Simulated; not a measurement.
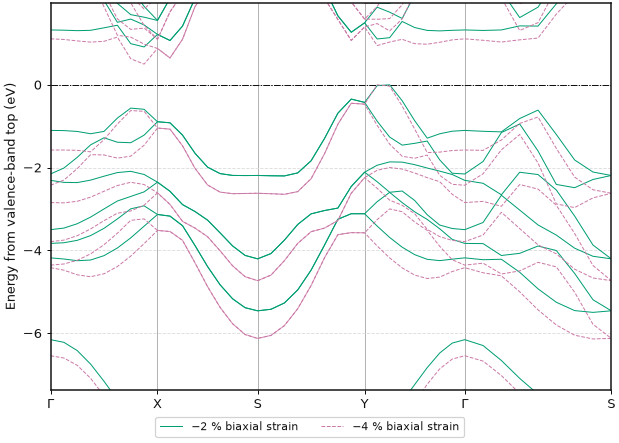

Band structures of GeSe (slab), 4 atoms in the cell, in two conditions, on a common k axis. Each is counted from its own valence-band top. Computed with an electronic-structure code: DFT PBE+D3(BJ), scalar-relativistic, plane waves, PAW, no spin polarisation.

What does the change do to the gap?

Answer. With −2 % biaxial strain the gap along the path is 0.91 eV, indirect; with −4 % biaxial strain the gap along the path is 0.50 eV, indirect. The change is −0.41 eV from the first to the second.

The top valence band spans 2.2 eV in the first set and 2.6 eV in the second.

Timing: of two timed runs behind this (PBE+D3(BJ) relaxation), the shorter took 99 s of wall time and the longer 3 min, on 2 threads of Intel Xeon Platinum 8259CL (Skylake/Cascade Lake). Shared hosts; development build.
